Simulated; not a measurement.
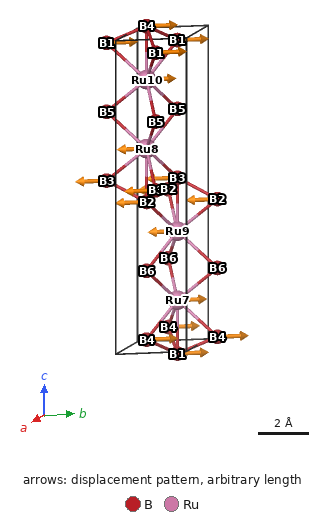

The lowest optical mode of crystalline B₃Ru₂, space group P6₃/mmc (No. 194), at the zone centre. The orange arrows give the relative displacements of the atoms. A ball-and-stick model of the cell of the calculation, seen slightly off an axis.

All numbers below come from DFT PBE, scalar-relativistic, plane waves, PAW. (plane-wave cutoff 420 eV; k-point mesh 12 × 12 × 4; occupations fermi dirac; smearing width 0.15 eV; no spin polarisation)

The frequencies depend somewhat on the k-mesh and the smearing.

> Is the structure stable against all modes at this point?

Yes: this softest mode has a real frequency, and so have all others here. That speaks for this wave vector alone: the rest of the zone wasn't checked in this run. This is the E₂u mode (doubly degenerate; one member of the set is drawn) at 119 cm⁻¹, the lowest optical level, silent by symmetry (neither infrared- nor Raman-active). The B (2d) atoms stay at rest; all motion is along b; atoms of one kind move against one another, with no net shift of any sublattice; the kinetic energy is shared as Ru 87 %, B 13 %.

Cost: the PBE phonon run behind this took 12 min on one thread of Intel Xeon 6975P-C (Granite Rapids), with a peak memory of 2.1 GiB. Command: `dft run input.yaml --threads 1 --pin off --max-ram 2560MiB --backend cpu --events-out ev --progress --plain --runs-dir out`. The host was shared, and the program was a development build.
